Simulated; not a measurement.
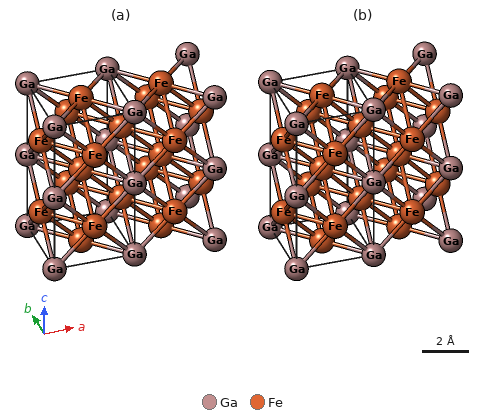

The structure of solid GaFe3 (set up in Pm-3m) before (left) and after (right) a relaxation, at one scale.

The picture is a ball-and-stick view of the cell of the calculation, repeated 2 × 1 × 1 with one cell outlined, seen from a free direction.

Case: antiferromagnetic, doubled cell, propagation vector (0, 0, 1/2).

Computed with DFT PBE, scalar-relativistic, plane waves, PAW. (plane-wave cutoff 420 eV; k-point mesh 12 × 12 × 6; occupations gaussian; smearing width 0.1 eV; collinear spin; cell and atoms relaxed; force threshold 0.01 eV/Å; at most 60 steps)

Question: Describe what moved and what it gained.

Answer: The run was cut off at its time limit before it had confirmed the relaxation, so the last structure need not be the relaxed one. The largest moves relative to the cell, 0.027 Å, are those of Fe atoms. Largest moves by element: Fe 0.027 Å, Ga 0.008 Å. The drawn cell changes as follows: a = b 3.701 → 3.564 Å (−3.7 %), c 7.402 → 7.551 Å (+2.0 %); the volume changes by −5.4 %. Some distances before and after: Fe–Fe 2.617 → 2.520 Å, Fe–Ga 2.617 → 2.520 Å, Fe–Fe 2.617 → 2.564 Å, Fe–Ga 2.617 → 2.578 Å. The space group (tolerance 0.01 Å) goes from Pm-3m (No. 221) to P4mm (No. 99). The energy falls by 20.2 meV per atom in 2 geometry steps. Largest force component: 0.29 eV/Å at the start, 0.12 eV/Å at the end. Pressure: −5.97 GPa at the start and 1.87 GPa at the end.

Run time: the PBE cell relaxation behind this (8 atoms in its input) was stopped at its time limit after 13 min of wall time on one thread of Arm Neoverse V1, with a peak memory of 1.2 GiB. Launch command: `dft run input.yaml --threads 1 --pin off --max-ram 2560MiB --backend cpu --events-out ev --progress --plain --runs-dir out`. The host was shared, and the program was a development build.
